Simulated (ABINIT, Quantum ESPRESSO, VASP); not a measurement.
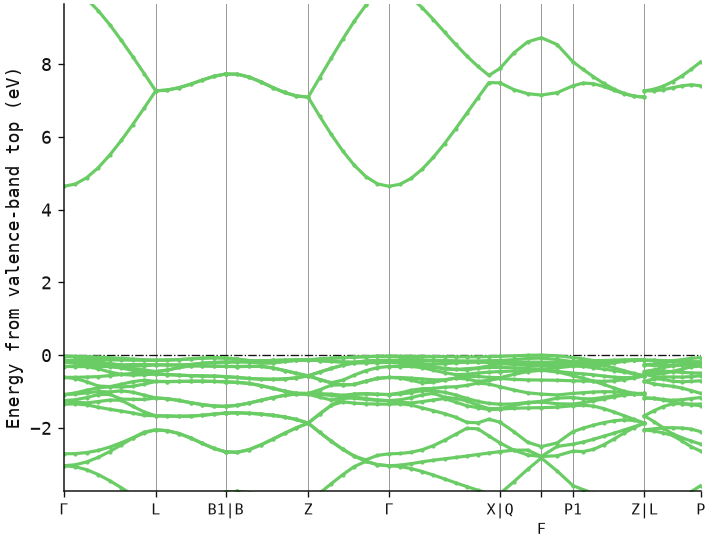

Band structure. Energies are counted from the top of the valence band.

**Which system does the plot belong to?**
A. hcp Hf, space group P6_3/mmc (No. 194), 2 atoms in the cell (a = 3.197 Å, c = 5.058 Å (hexagonal axes)); PBEsol
B. InF3, space group R-3c (No. 167), 8 atoms in the primitive cell (a = 5.204 Å, c = 14.723 Å (hexagonal axes)); r2SCAN
C. hcp Os, space group P6_3/mmc (No. 194), 2 atoms in the cell (a = 2.734 Å, c = 4.320 Å (hexagonal axes)); r2SCAN

B. The bands leave a gap. The gap along this path is 4.64 eV, from the valence-band top at F to the conduction-band bottom at Γ; the smallest direct gap, at Γ, is only slightly larger at 4.67 eV. At Γ the top valence band lies only 0.03 eV lower. The top valence level at F is a single band, not degenerate (spin aside). The next level lies only 0.08 eV lower. The top valence band spans 0.2 eV and the lowest conduction band 3.1 eV; the flat valence band points to heavy, poorly mobile holes. A rhombohedral lattice: the path Γ–L–B1|B–Z–Γ–X|Q–F–P1–Z|L–P runs through the special points of its Brillouin zone.

Method: r2SCAN, SG15 PBE 1.2, no spin polarisation, no spin-orbit coupling, 4×4×4 k mesh, 1197 eV cutoff, Fermi-Dirac smearing of 0.05 eV (Quantum ESPRESSO).

The potentials were made for another functional. LDA, GGA and most meta-GGA functionals understate gaps. The cell comes from a database of computed structures, and whether it is the stable form of this composition wasn't checked. In reduced coordinates of the cell that was run, L is (0.5, 0, 0), B1 is (0.5, 0.229, −0.229), B is (0.771, 0.5, 0.229), Z is (0.5, 0.5, 0.5), X is (0.365, 0, −0.365), Q is (0.635, 0.365, 0), F is (0.5, 0.5, 0), P1 is (0.635, 0.635, 0.229) and P is (0.771, 0.365, 0.365).

Wall time: r2SCAN band structure in Quantum ESPRESSO (8 atoms), 37 min on 2 MPI ranks of AMD EPYC 7R43 (Zen 3). The hosts were shared with other jobs. Quantum ESPRESSO was version 7.5.
